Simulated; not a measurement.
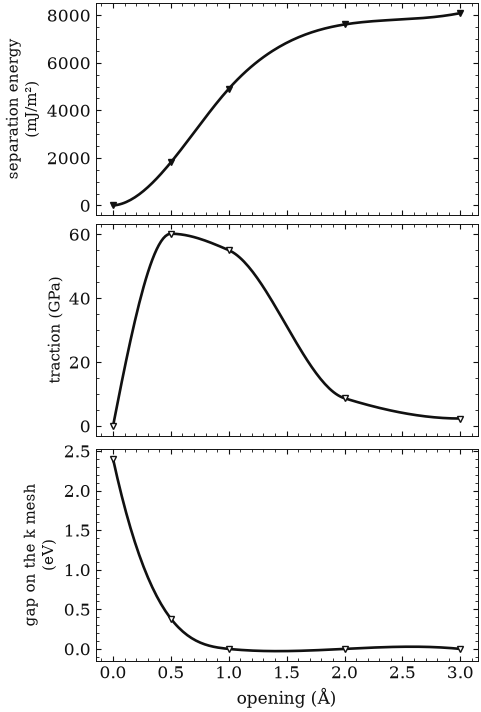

The figure shows the separation energy, traction and gap on the k mesh against opening for Ga₂O₃, space group R-3c (No. 167).

Structure:
```yaml
crystal:
  lattice:
    - [-2.52872, -4.37988, 0.00000]
    - [2.52872, -4.37988, 0.00000]
    - [0.00000, 2.91992, 9.08207]
  atoms:
    - { symbol: Ga, position: [0.17793, 0.17793, 0.45440] }
    - { symbol: Ga, position: [0.67793, 0.67793, 0.95440] }
    - { symbol: Ga, position: [0.07207, 0.07207, 0.13680] }
    - { symbol: Ga, position: [0.57207, 0.57207, 0.63680] }
    - { symbol: Ga, position: [0.32207, 0.32207, 0.88680] }
    - { symbol: Ga, position: [0.82207, 0.82207, 0.38680] }
    - { symbol: Ga, position: [0.42793, 0.42793, 0.20440] }
    - { symbol: Ga, position: [0.92793, 0.92793, 0.70440] }
    - { symbol: O, position: [0.32183, 0.92817, 0.79560] }
    - { symbol: O, position: [0.82183, 0.42817, 0.29560] }
    - { symbol: O, position: [0.62500, 0.32183, 0.79560] }
    - { symbol: O, position: [0.12500, 0.82183, 0.29560] }
    - { symbol: O, position: [0.92817, 0.62500, 0.79560] }
    - { symbol: O, position: [0.42817, 0.12500, 0.29560] }
    - { symbol: O, position: [0.17817, 0.57183, 0.54560] }
    - { symbol: O, position: [0.67817, 0.07183, 0.04560] }
    - { symbol: O, position: [0.87500, 0.17817, 0.54560] }
    - { symbol: O, position: [0.37500, 0.67817, 0.04560] }
    - { symbol: O, position: [0.57183, 0.87500, 0.54560] }
    - { symbol: O, position: [0.07183, 0.37500, 0.04560] }
```

Calculation: rigid opening of a crystal across a plane by lengthening cell vector c along the normal, one cut a cell, unrelaxed, by plane-wave density functional theory with PAW datasets, free energies less that of the undisturbed cell; scalar-relativistic. Level: PBE, no spin polarisation.

- wave cutoff: 420 eV
- k mesh: 6×6×3
- occupations: Gaussian
- smearing width: 0.05 eV
- k shift: (0, 0, 0) (mesh steps)
- start: relaxed
- height of the cut: 0 (fraction of cell vector c)

Q: What does the separation energy do across the range?

A: It rises from 0.0 mJ/m² at opening 0.0 Å to 8092.7 mJ/m² at 3.0 Å.

Q: What does the traction do across the range?

A: It goes from −0.01 GPa at opening 0.0 Å to 2.35 GPa at 3.0 Å, not monotonically, with a high of 60.20 GPa at 0.5 Å.

Q: Does the gap close anywhere in the range?

A: It is zero at opening 1.0 Å, 2.0 Å and 3.0 Å and open elsewhere, at most 2.402 eV at 0.0 Å.

Keep in mind: gap closes along the scan on a mesh chosen for the insulator; no spin polarisation, a magnetic state may lie lower; odd k mesh can miss points on the zone edge.

Time and hardware: 5 of the runs behind this (PBE single point; inputs of 20 atoms) took 14 to 83 s of wall time each (median 53 s), on 2 threads of Intel Xeon Platinum 8375C (Ice Lake). Launch command: `dft run input.yaml --threads 2 --pin off --max-ram 5120MiB --backend cpu --events-out ev --progress --plain --runs-dir out`. The hosts were shared with other jobs. The program was a development build.
